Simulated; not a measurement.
## MgS: band-structure calculation

System: MgS (Fm-3m, 2 atoms in the cell).
Method: DFT, PBE, all-electron LAPW, scalar-relativistic, no spin polarisation.

The structure derives from an entry of the Crystallography Open Database. Its volume is 0.94 times that of the source entry. It belongs to a series of runs on one base structure; here: volume scaled by 0.94. Figures and captions count atoms from 1; the log counts them from 0 in places.

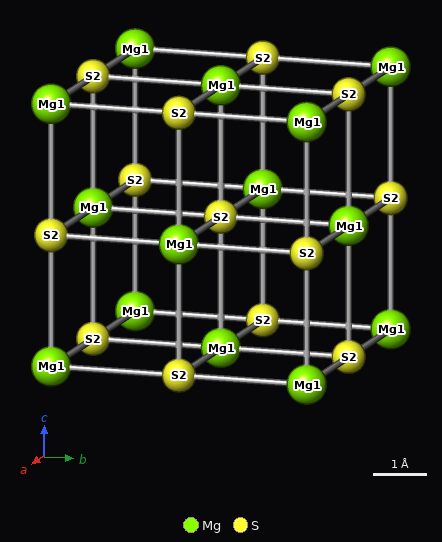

Fig. 1: The structure as given in the input (ball-and-stick view of the cell 4 times as large as that of the calculation, set on its symmetry axes, seen slightly off an axis; atoms are numbered from 1 in the order of the input).

Results in brief:

| quantity | value |
| --- | --- |
| outcome | converged |
| space group (tolerance 0.01 Å) | Fm-3m (225) |
| electrons in bands | 24 |
| free energy | −16316.8926 eV |
| Fermi energy | 8.920 eV |
| gap on the k-point mesh | 2.92 eV |
| pressure | 6.66 GPa |
| largest force (length of the vector) | under 0.001 eV/Å |
| hardware | 1 thread of Arm Neoverse V2, 24 GiB of memory available, shared host |
| wall time | 4.6 s |
| peak memory | 0.25 GiB |

Notes:

The cell is under a pressure of 6.7 GPa at this level, so it is not at its volume of zero pressure.

The input:
```yaml
crystal:
  lattice:
    - [0.0, 2.5485401997, 2.5485401997]
    - [2.5485401997, 0.0, 2.5485401997]
    - [2.5485401997, 2.5485401997, 0.0]
  atoms:
    - { symbol: Mg, position: [0.0, 0.0, 0.0] }
    - { symbol: S, position: [0.5, 0.5, 0.5] }
kpoints:
  mp_grid: { grid: [8, 8, 8] }
  band_path:
    path:
      - [0.0, 0.0, 0.0]
      - [0.5, 0.0, 0.5]
      - [0.625, 0.25, 0.625]
      - [0.375, 0.375, 0.75]
      - [0.0, 0.0, 0.0]
      - [0.5, 0.5, 0.5]
      - [0.5, 0.25, 0.75]
      - [0.5, 0.0, 0.5]
    npoints: 5
scf:
  occupations: { method: fermi_dirac, width: 0.01 }
hamiltonian:
  xc: pbe
  pseudopotentials: { kind: all_electron, lapw: { basis_error: 0.00025 } }
output:
  forces: true
  stress: true
  eigenvalues: true
```

Launched with:
```bash
dft run input.yaml --threads 1 --pin off --max-ram 3072MiB --backend cpu --events-out ev --progress --plain --runs-dir out
```

The program's output:
```
LAPW: plane waves up to 7.708 Å⁻¹, error target 2.5e-4 eV per atom; small_component_spin mean_spin; Mg in spheres of 1.304 Å, 10 of its electrons in bands, Dirac shells []; S in spheres of 1.245 Å, 14 of its electrons in bands, Dirac shells [] (how accurate: hamiltonian.pseudopotentials.lapw.basis_error, Limitations)
Engine: dft, aarch64-unknown-linux-gnu
Pseudopotentials: kind: all_electron
Pseudopotential: Mg, LAPW, valence charge 10, lapw/all_electron/scalar/gaussian/Mg, Koelling and Harmon's equation, gaussian nucleus
Pseudopotential: S, LAPW, valence charge 14, lapw/all_electron/scalar/gaussian/S, Koelling and Harmon's equation, gaussian nucleus
Functional definition: PBE
  parameter kappa = 0.804
  parameter beta = 0.06672455060314922
  exchange = pbe_x(kappa = kappa, mu = beta*pi^2/3)
  correlation = pbe_c(beta = beta)
Crystal: 2 atoms, lattice volume = 33.106 Å³
Basis set: ecut = 226.34769499511287 eV, 259 PW (Γ), exchange–correlation at level 2
Bands: 16, of which v1, the nominal top of the filled ones, is band 12 counted from 1 (11 counted from 0)
Symmetry: 48 space group operations
Space group: Fm-3m (ITA 225), of the structure as read, at distance tolerance 3.2e-5 Å
k-points: 29 of 512
Non-local potential: Mg, projectors of the file, none
Non-local potential: S, projectors of the file, none
Initial density: superposition of atomic densities (chi_scale 0.1, normalization cell, long waves kept (reshape's long-wave potential 0.00 eV rms))
Initial wavefunctions: plane waves of lowest kinetic energy (no species holds an atomic orbital)
Functional: x = pbe(κ = 0.804, μ = 0.2195149727645171), c = pbe(β = 0.06672455060314922)
iter 1 solved again at ethr=3.92e-3 eV; its pass at ethr=1.00e-1 eV (dr2=9.42e-1 eV) is discarded
SCF iter   1: F=—  HF=-16317.267414 eV  |F-HF|=—  |Δ(HF+E_count)|=         —  Δρ=4.14e-2  dr2=9.42e-1  ethr=3.92e-3  ⟨swp⟩=2.0  Hψ=3260  notcnv=0
preconditioner: auto → none  [insulator: Δε(μ)=3.821 eV  Ē_g=12.544 eV  σ=0.010 eV  W_gap=1.00  n_scr=14 (ndim 8)  ℏωp=18.3 eV  f_vac=0.000  D(μ)=0.00/eV (n_scr^D=0)  ε∞_Penn≈3.1]
iter 2 solved again at ethr=1.04e-4 eV; its pass at ethr=3.92e-3 eV (dr2=2.49e-2 eV) is discarded
SCF iter   2: F=—  HF=-16316.891402 eV  |F-HF|=—  |Δ(HF+E_count)|=   3.76e-1  Δρ=8.34e-3  dr2=2.49e-2  ethr=1.04e-4  ⟨swp⟩=2.8  Hψ=2512  notcnv=0
SCF iter   3: F=—  HF=-16316.890645 eV  |F-HF|=—  |Δ(HF+E_count)|=         —  Δρ=4.18e-3  dr2=6.86e-3  ethr=1.04e-4  ⟨swp⟩=2.0  Hψ=1393  notcnv=0
the basis was enlarged: its passes take 563.7 KiB over the memory plan, 1 of 1 planned eigensolver slots
SCF iter   4: F=—  HF=-16316.892544 eV  |F-HF|=—  |Δ(HF+E_count)|=   1.90e-3  Δρ=3.63e-4  dr2=3.24e-5  ethr=2.86e-5  ⟨swp⟩=2.9  Hψ=1462  notcnv=0
SCF iter   5: F=—  HF=-16316.892594 eV  |F-HF|=—  |Δ(HF+E_count)|=   5.02e-5  Δρ=5.62e-5  dr2=8.35e-7  ethr=1.35e-7  ⟨swp⟩=3.0  Hψ=1346  notcnv=0
SCF iter   6: F=-16316.892595 eV  HF=-16316.892595 eV  |F-HF|=2.49e-8  |Δ(HF+E_count)|=   8.81e-7  Δρ=9.58e-6  dr2=2.95e-8  ethr=3.48e-9  ⟨swp⟩=3.0  Hψ=1345  notcnv=0
SCF 1 converged in 6 iterations: F = -16316.892595 eV  dr2 = 2.95e-8
```

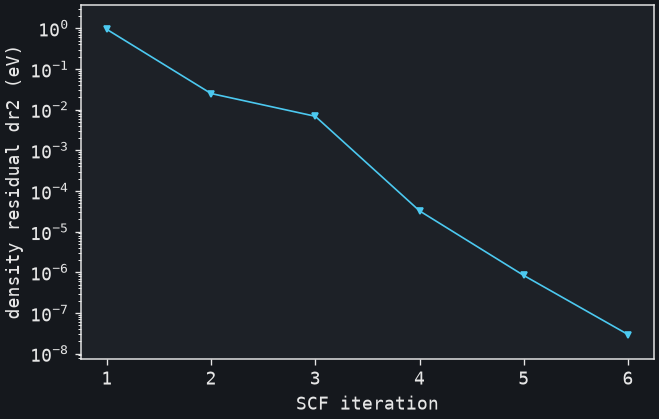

Fig. 2: Convergence of the self-consistent field: density residual dr2 against the SCF iteration. The residual falls at every step.

```
NSCF: frozen V_eff on 36 k-points
SCF converged after 6 iterations
Free energy (F): -16316.892595 eV
Harris-Foulkes:  -16316.892595 eV  (|F-HF|=2.49e-8)
Internal energy: -16316.892595 eV  (E = F + TS)
E sigma→0 (E₀):  -16316.892595 eV
Fermi energy:    8.920358 eV
--- Per-component energies (eV) ---
  E_band       = -1554.361540
  E_kinetic    = 16375.200873
  E_xc         = -1148.552136
  E_electrostatic = -31543.541332  (all electrons and nuclei)
  E_smearing   = -0.000000  (= −TS)
  E_closure    = 0.000000  (closes the sum)
  E_atoms      = -16308.471871  (free atoms, spherical and without spin; not in F)
  Σ components = -16316.892595   (vs F -16316.892595, Δ=0.00e0)
  Basis errors (estimates in eV, not in F): energy 1.2e-4 per atom: plane waves 1.0e-4 (5.2e-5 summed), levels above the bands 0.0e0, relativity 8.8e-9, radial functions 1.3e-5, core shells 2.9e-15; eigenvalues (radial functions only) 1.0e-6; not estimated: angular momenta, meshes, grids; target (lapw.basis_error) 2.5e-4; muffin-tin radii Mg 1.304 Å, S 1.245 Å
--- Forces (eV/Å), atoms counted from 1 ---
  atom   1  Mg    -0.00000000     0.00000000     0.00000000
  atom   2  S      0.00000000     0.00000000    -0.00000000
  max |Σ_I F_I| component: 7.31e-31 eV/Å
--- Stress (GPa, compression-positive) ---
        6.657637       0.000000       0.000000
        0.000000       6.657637      -0.000000
        0.000000      -0.000000       6.657637
  P = ⅓ Tr σ = 6.6576 GPa (66.576 kbar)
--- Band table (eV; the first three rows and the last of 29) ---
  k-point 0: bands = ["-196.3309", "-141.0915", "-141.0915", "-141.0915", "-67.1359", "-33.8896", "-33.8896", "-33.8896", "-5.5696", "7.4625", "7.4625", "7.4625", "11.6873", "15.3339", "15.3339", "15.3339"]
  k-point 1: bands = ["-196.3309", "-141.0915", "-141.0915", "-141.0915", "-67.1358", "-33.8909", "-33.8898", "-33.8898", "-5.4023", "6.3746", "7.3475", "7.3475", "12.4520", "15.0873", "15.6101", "15.6101"]
  k-point 2: bands = ["-196.3309", "-141.0915", "-141.0915", "-141.0915", "-67.1357", "-33.8941", "-33.8902", "-33.8902", "-4.9462", "4.5013", "7.0987", "7.0987", "12.6401", "15.3133", "15.3133", "16.1255"]
  k-point 28: bands = ["-196.3309", "-141.0915", "-141.0915", "-141.0915", "-67.1353", "-33.8953", "-33.8953", "-33.8931", "-3.6247", "3.9691", "3.9691", "4.9313", "12.9560", "15.4801", "15.4801", "15.7600"]
```

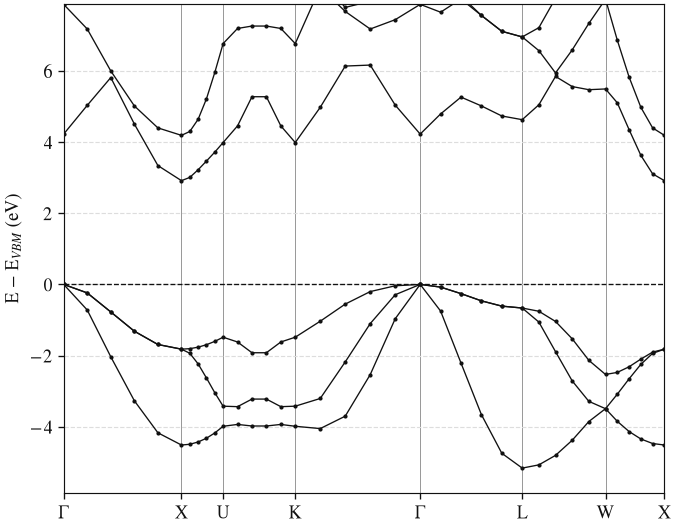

Fig. 3: Band structure along Γ–X–U–K–Γ–L–W–X, with energies from the valence-band top. There is a gap of 2.92 eV on this path, indirect, from Γ to X.
